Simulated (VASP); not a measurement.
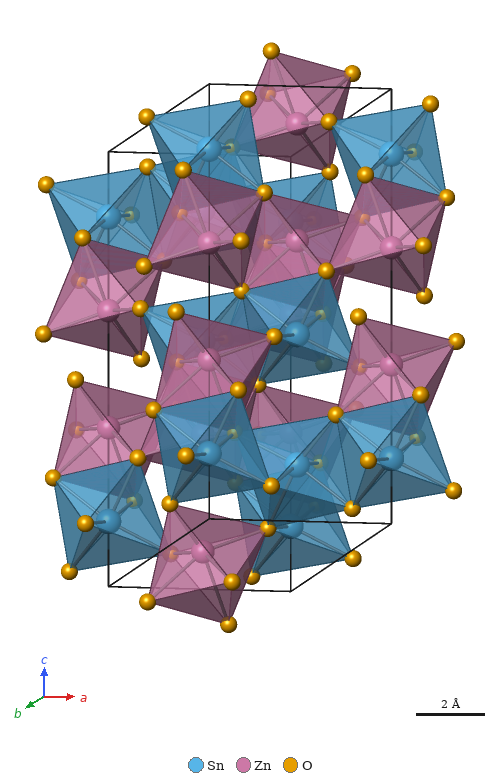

Figure 1. The structure (polyhedral view of the cell 3 times as large as that of the calculation, set on its symmetry axes, seen at an oblique angle; polyhedra are completed across the faces of the cell).

**ZnSnO₃: dielectric calculation (part 1 of 2)**

ZnSnO₃ (R-3, 10 atoms in the cell), computed with Kohn-Sham DFT of a periodic cell, PBE, VASP PAW PBE potentials, recommended, no spin polarisation (VASP 6.6.1).

The structure derives from a Materials Project entry. It belongs to a series of runs on one base structure; here: grid = ENCUT=350 k=5x5x5 EDIFF=1e-06 PREC=Accurate LREAL=False SIGMA=0.01.

OSZICAR:
```
N       E                     dE             d eps       ncg     rms          rms(c)
DAV:   1     0.100695202310E+04    0.10070E+04   -0.33758E+04  2580   0.206E+03
DAV:   2     0.118727347187E+03   -0.88822E+03   -0.85847E+03  2552   0.571E+02
DAV:   3    -0.515644576736E+02   -0.17029E+03   -0.16717E+03  2544   0.226E+02
DAV:   4    -0.629139079262E+02   -0.11349E+02   -0.11197E+02  2928   0.642E+01
DAV:   5    -0.632445188007E+02   -0.33061E+00   -0.32949E+00  2808   0.111E+01    0.187E+01
DAV:   6    -0.543556128229E+02    0.88889E+01   -0.26774E+01  4224   0.902E+01    0.872E+00
DAV:   7    -0.550491929773E+02   -0.69358E+00   -0.93747E+00  2572   0.147E+01    0.617E+00
DAV:   8    -0.550832271785E+02   -0.34034E-01   -0.24667E+00  3700   0.154E+01    0.265E+00
DAV:   9    -0.548885718021E+02    0.19466E+00   -0.83456E-01  4024   0.141E+01    0.309E-01
DAV:  10    -0.548996485177E+02   -0.11077E-01   -0.11550E-01  2556   0.190E+00    0.211E-01
[... 104 further cycles ...]
RMM:   3    -0.125245739728E+01    0.39403E-01   -0.20510E-01  4795   0.171E+00    0.108E+00
RMM:   4    -0.126140153443E+01   -0.89441E-02   -0.15078E-02  4588   0.635E-01    0.621E-01
RMM:   5    -0.130425985172E+01   -0.42858E-01   -0.11808E-02  4602   0.538E-01    0.110E-01
RMM:   6    -0.130400819715E+01    0.25165E-03   -0.20170E-03  4538   0.200E-01    0.503E-02
RMM:   7    -0.130605820077E+01   -0.20500E-02   -0.25074E-04  4484   0.715E-02    0.101E-02
RMM:   8    -0.130666122099E+01   -0.60302E-03   -0.44304E-05  4771   0.222E-02    0.403E-03
RMM:   9    -0.130667032795E+01   -0.91070E-05   -0.11287E-05  4875   0.571E-03    0.172E-03
RMM:  10    -0.130667580792E+01   -0.54800E-05   -0.52372E-06  4822   0.202E-03    0.657E-04
RMM:  11    -0.130667439340E+01    0.14145E-05   -0.57632E-06  3883   0.950E-04    0.105E-04
RMM:  12    -0.130667511954E+01   -0.72614E-06   -0.30985E-06  2330   0.637E-04    0.462E-05
```

Parts of OUTCAR:
```
EDIFF = 1E-6
   ENCUT = 350
   GGA = PE
   ISIF = 2
   ISMEAR = 0
   LASPH = T
   LEPSILON = T
   LREAL = F
   NELM = 100
   PREC = Accurate

 Found     23 irreducible k-points:

 Following reciprocal coordinates:
            Coordinates               Weight
  0.000000  0.000000  0.000000      1.000000
  0.200000  0.000000  0.000000      6.000000
  0.400000  0.000000  0.000000      6.000000
  0.200000  0.200000  0.000000      6.000000
  0.400000  0.200000  0.000000      6.000000
 -0.400000 -0.000000 -0.200000      6.000000
   k-points           NKPTS =     23   k-points in BZ     NKDIM =     23   number of bands    NBANDS=     52
   number of dos      NEDOS =    301   number of ions     NIONS =     10
   total plane-waves  NPLWV =  46656
   dimension x,y,z NGX =    36 NGY =   36 NGZ =   36
   dimension x,y,z NGXF=    72 NGYF=   72 NGZF=   72
   ions per type =               2   2   6
   NGX,Y,Z   is equivalent  to a cutoff of  10.52, 10.52, 10.52 a.u.
   NGXF,Y,Z  is equivalent  to a cutoff of  21.05, 21.05, 21.05 a.u.
 SYSTEM =  unknown system
   PREC   = accura    normal or accurate (medium, high low for compatibility)
   ISTART =      0    job   : 0-new  1-cont  2-samecut
   ICHARG =      2    charge: 1-file 2-atom 10-const
   ISPIN  =      1    spin polarized calculation?
   LNONCOLLINEAR =      F non collinear calculations
   LSORBIT =      F    spin-orbit coupling
   LASPH  =      T    aspherical Exc in radial PAW
   ENCUT  =  350.0 eV  25.72 Ry    5.07 a.u.   8.68  8.68  8.68*2*pi/ulx,y,z
   NELM   =    100;   NELMIN=  2; NELMDL= -5     # of ELM steps
   EDIFF  = 0.1E-05   stopping-criterion for ELM
   LREAL  =      F    real-space projection
   EDIFFG = 0.1E-04   stopping-criterion for IOM
   NSW    =      0    number of steps for IOM
   IBRION =     -1    ionic relax: 0-MD 1-quasi-New 2-CG
   NFREE  =      0    steps in history (QN), initial steepest desc. (CG)
   ISIF   =      2    stress and relaxation
   ISYM   =      2    0-nonsym 1-usesym 2-fastsym
   POTIM  = 0.5000    time-step for ionic-motion
   TEBEG  =    0.0;   TEEND  =   0.0 temperature during run
   PSTRESS=    0.0 pullay stress
   NELECT =      88.0000    total number of electrons
   NUPDOWN=      -1.0000    fix difference up-down
   EMIN   =  10.00;   EMAX   =-10.00  energy-range for DOS
   EFERMI =   0.00;   METHOD = LEGACY
   ISMEAR =     0;   SIGMA  =   0.01  broadening in eV -4-tet -1-fermi 0-gaus
   EFERMI_NEDOS =   21; number of points for ismear=-14 and -15
   IALGO  =     38    algorithm
   IMIX   =      4    mixing-type and parameters
     AMIX     =   0.40;   BMIX     =  1.00
     AMIX_MAG =   1.60;   BMIX_MAG =  1.00
  volume/ion in A,a.u.               =      11.94        80.57
  Fermi-wavevector in a.u.,A,eV,Ry     =   1.478785  2.794498 29.753290  2.186805
  Thomas-Fermi vector in A             =   2.593023
   LORBIT       =      0    0 simple, 1 ext, 2 COOP (PROOUT), +10 PAW based schemes
   GGA     = PE    functional components
   LHFCALC =     F    Hartree Fock is set to
   AEXX    =    0.0000 exact exchange contribution
   IVDW    =     0    specifies the selected vdW correction
   LEPSILON=     T    determine dielectric tensor
   LRPA    =     F    only Hartree local field effects (RPA)
 non-spin polarized calculation
 Gauss-broadening in eV      SIGMA  =   0.01
  energy-cutoff  :      350.00
  volume of cell :      119.40
 maximum number of plane-waves:      1785
   NGX = 17   NGY = 17   NGZ = 17

--------------------------------------- Ionic step        1  -------------------------------------------

 number of electron      88.0000023 magnetization

 E-fermi :   3.8504     XC(G=0): -11.1995     alpha+bet :-11.7136

 val. band max:        3.7363506128   @ k =  -0.2000   0.2000   0.0000
 cond. band min:       5.0321258514   @ k =   0.0000   0.0000   0.0000
 fundamental gap:      1.2957752385
 Fermi energy:         3.8503539467

 k-point     1 :       0.0000    0.0000    0.0000
  band No.  band energies     occupation
      1     -16.5621      2.00000
      2     -16.5621      2.00000
      3     -16.3223      2.00000
      4     -16.3223      2.00000
      5     -16.0547      2.00000
      6     -15.9823      2.00000
      7     -15.9513      2.00000
      8     -15.9513      2.00000
      9     -15.9228      2.00000
     10     -15.9228      2.00000
     11     -14.4408      2.00000
     12     -12.7787      2.00000
     13     -12.5167      2.00000
     14     -12.5167      2.00000
     15     -11.8186      2.00000
     16     -11.8186      2.00000
     17      -2.8856      2.00000
     18      -2.7575      2.00000
     19      -1.1591      2.00000
     20      -1.1591      2.00000
     21      -0.7739      2.00000
     22      -0.7739      2.00000
     23      -0.7170      2.00000
     24      -0.4466      2.00000
     25      -0.4466      2.00000
     26      -0.2847      2.00000
     27      -0.2847      2.00000
     28      -0.1119      2.00000
     29       0.0844      2.00000
     30       0.0844      2.00000
     31       0.4450      2.00000
     32       0.7258      2.00000
     33       1.1316      2.00000
     34       1.1453      2.00000
     35       1.1453      2.00000
     36       2.8772      2.00000
     37       2.8772      2.00000
     38       3.0880      2.00000
     39       3.0880      2.00000
     40       3.2990      2.00000
     41       3.3779      2.00000
     42       3.3779      2.00000
     43       3.6886      2.00000
     44       3.6886      2.00000
     45       5.0321      0.00000
     46       9.0704      0.00000
     47       9.8088      0.00000
     48      11.2079      0.00000
     49      12.5644      0.00000
     50      12.6366      0.00000
     51      12.6366      0.00000
     52      13.3328      0.00000

 k-point     2 :       0.2000    0.0000    0.0000
  band No.  band energies     occupation
      1     -16.6191      2.00000
      2     -16.5820      2.00000
      3     -16.2992      2.00000
      4     -16.2570      2.00000
      5     -16.0532      2.00000
      6     -16.0028      2.00000
      7     -15.9705      2.00000
      8     -15.9474      2.00000
      9     -15.9080      2.00000
     10     -15.9024      2.00000
     11     -14.2953      2.00000
     12     -12.8336      2.00000
     13     -12.7285      2.00000
     14     -12.5002      2.00000
     15     -11.8361      2.00000
     16     -11.7830      2.00000
     17      -2.8716      2.00000
     18      -2.6490      2.00000
     19      -1.3996      2.00000
     20      -1.0814      2.00000
     21      -0.9588      2.00000
     22      -0.7021      2.00000
     23      -0.6337      2.00000
     24      -0.4355      2.00000
     25      -0.3833      2.00000
     26      -0.2468      2.00000
     27      -0.2103      2.00000
     28      -0.1059      2.00000
     29      -0.0151      2.00000
     30       0.2406      2.00000
     31       0.4505      2.00000
     32       0.8763      2.00000
     33       1.3490      2.00000
     34       1.3786      2.00000
     35       1.6610      2.00000
     36       2.0804      2.00000
     37       2.4907      2.00000
     38       2.8585      2.00000
     39       3.0298      2.00000
     40       3.0998      2.00000
     41       3.2400      2.00000
     42       3.3222      2.00000
     43       3.5706      2.00000
     44       3.7298      2.00000
     45       6.1613      0.00000
     46       9.0710      0.00000
     47      10.0829      0.00000
     48      10.7924      0.00000
     49      11.4670      0.00000
     50      12.3604      0.00000
     51      12.9539      0.00000
     52      13.5185      0.00000

 k-point     3 :       0.4000    0.0000    0.0000
  band No.  band energies     occupation
      1     -16.6820      2.00000
      2     -16.6069      2.00000
      3     -16.2703      2.00000
      4     -16.1816      2.00000
      5     -16.0527      2.00000
      6     -16.0307      2.00000
      7     -15.9845      2.00000
      8     -15.9304      2.00000
      9     -15.8988      2.00000
     10     -15.8851      2.00000
     11     -13.8904      2.00000
     12     -13.2899      2.00000
     13     -12.8623      2.00000
     14     -12.4560      2.00000
     15     -11.8670      2.00000
     16     -11.7553      2.00000
     17      -2.8295      2.00000
     18      -2.3801      2.00000
     19      -1.6963      2.00000
     20      -1.1144      2.00000
     21      -0.8555      2.00000
     22      -0.7417      2.00000
     23      -0.6278      2.00000
     24      -0.4541      2.00000
     25      -0.3291      2.00000
     26      -0.1884      2.00000
     27      -0.1717      2.00000
     28      -0.0102      2.00000
     29       0.0627      2.00000
     30       0.3936      2.00000
     31       0.5622      2.00000
     32       0.8592      2.00000
     33       1.2515      2.00000
     34       1.5270      2.00000
     35       1.8531      2.00000
     36       2.1932      2.00000
     37       2.5275      2.00000
     38       2.6171      2.00000
     39       2.6956      2.00000
     40       2.7807      2.00000
     41       3.0803      2.00000
     42       3.1204      2.00000
     43       3.5179      2.00000
     44       3.7160      2.00000
     45       7.7689      0.00000
     46       8.7937      0.00000
     47       9.8479      0.00000
     48       9.8846      0.00000
     49      11.8153      0.00000
     50      12.1492      0.00000
     51      12.8758      0.00000
     52      13.4156      0.00000

 k-point     4 :       0.2000    0.2000    0.0000
  band No.  band energies     occupation
      1     -16.6145      2.00000
      2     -16.5871      2.00000
      3     -16.2976      2.00000
      4     -16.2571      2.00000
      5     -16.0527      2.00000
      6     -16.0040      2.00000
      7     -15.9698      2.00000
      8     -15.9480      2.00000
      9     -15.9079      2.00000
     10     -15.9024      2.00000
     11     -14.2617      2.00000
     12     -12.8528      2.00000
     13     -12.7043      2.00000
     14     -12.5397      2.00000
     15     -11.8765      2.00000
     16     -11.7614      2.00000
     17      -2.8933      2.00000
     18      -2.5827      2.00000
     19      -1.2363      2.00000
     20      -1.1023      2.00000
     21      -0.9885      2.00000
     22      -0.6043      2.00000
     23      -0.5694      2.00000
     24      -0.5088      2.00000
     25      -0.4093      2.00000
     26      -0.2883      2.00000
     27      -0.2041      2.00000
     28      -0.1009      2.00000
     29      -0.0424      2.00000
     30       0.3471      2.00000
     31       0.4540      2.00000
     32       0.8154      2.00000
     33       1.0831      2.00000
     34       1.4916      2.00000
     35       1.7796      2.00000
     36       2.1258      2.00000
     37       2.3323      2.00000
     38       2.7233      2.00000
     39       3.0377      2.00000
     40       3.0641      2.00000
     41       3.2563      2.00000
     42       3.3790      2.00000
     43       3.4444      2.00000
     44       3.7300      2.00000
     45       6.3955      0.00000
     46       9.0891      0.00000
     47      10.0966      0.00000
     48      10.8958      0.00000
     49      11.5843      0.00000
     50      12.2815      0.00000
     51      12.6291      0.00000
     52      13.6312      0.00000
```

The VASP run behind this (10 atoms in its input) took 9.8 min (wall time) on one MPI rank of Intel Xeon 6975P-C (Granite Rapids). The command was `mpirun -np 1 vasp_std > vasp.out`. The host was shared with other jobs, which can slow a run.
